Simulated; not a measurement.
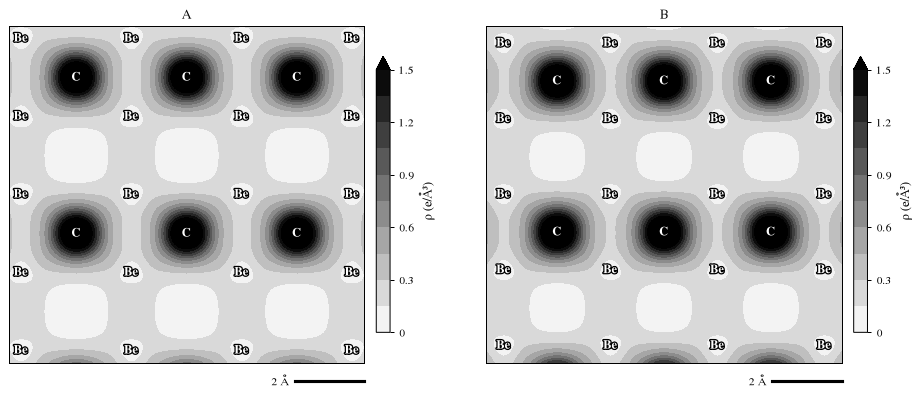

Be$_{2}$C. The valence electron density of two cells that differ in size, on the (11̄0) plane of each (indices in the axes of the calculation cell), at one length scale and on one colour scale: A has 7.4 Å³ an atom and B 6.8.

Computed with DFT PBE, scalar-relativistic, plane waves, PAW.

The larger cell:

```
Be C
1.0
     0.00000    2.23410    2.23410
     2.23410    0.00000    2.23410
     2.23410    2.23410    0.00000
Be C
2 1
Direct
  0.25000 0.25000 0.25000
  0.75000 0.75000 0.75000
  0.00000 0.00000 0.00000
```

The smaller cell: a = 3.061 Å, b = 3.061 Å, c = 3.061 Å, α = 60.00°, β = 60.00°, γ = 60.00°.

> What changes from the larger cell to the smaller?

From the larger cell to the smaller, the shortest Be–C contact goes from 1.93 to 1.87 Å, and the density at its midpoint from 0.56 to 0.62 e/Å³; the pressure goes from −16 to 0.0 GPa.

Time and hardware: of two timed runs behind this (PBE single point; inputs of 3 atoms), the shorter needed 1.1 s of wall time and the longer 24 s, on one thread of Arm Neoverse V1 (where recorded). Some hosts were shared, and the program was a development build.
